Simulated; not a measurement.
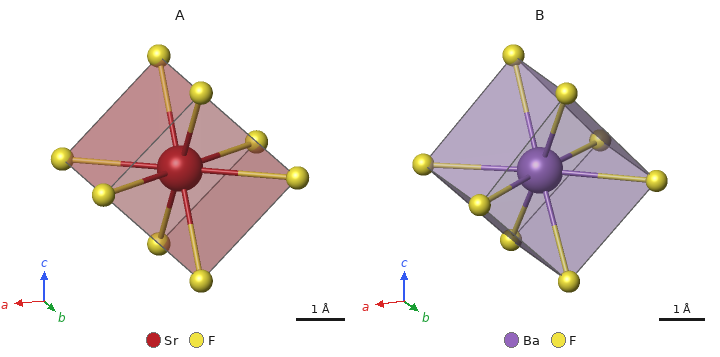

Coordination polyhedra in Ba2SrF6 (Immm). Shape measures S are computed against regular polyhedra or, for capped shapes, the nearer of the equal-edge and equal-bond forms. Source: the geometry relaxed with the program, DFT PBE, scalar-relativistic, plane waves, PAW.

### Name each polyhedron.

A. SrF8: an essentially ideal cube (coordination number 8, S = 0.05; next best hexagonal bipyramid, S = 7.9); mean bond 2.58 Å.
B. BaF8: an essentially ideal cube (coordination number 8, S = 0.09; next best hexagonal bipyramid, S = 8.2); mean bond 2.69 Å.

Time and hardware: the PBE cell relaxation behind this (9 atoms in its input) took 70 s (wall time) on 2 threads of AMD EPYC 7R43 (Zen 3), with a peak memory of 0.67 GiB. The host was shared, and the program was a development build.
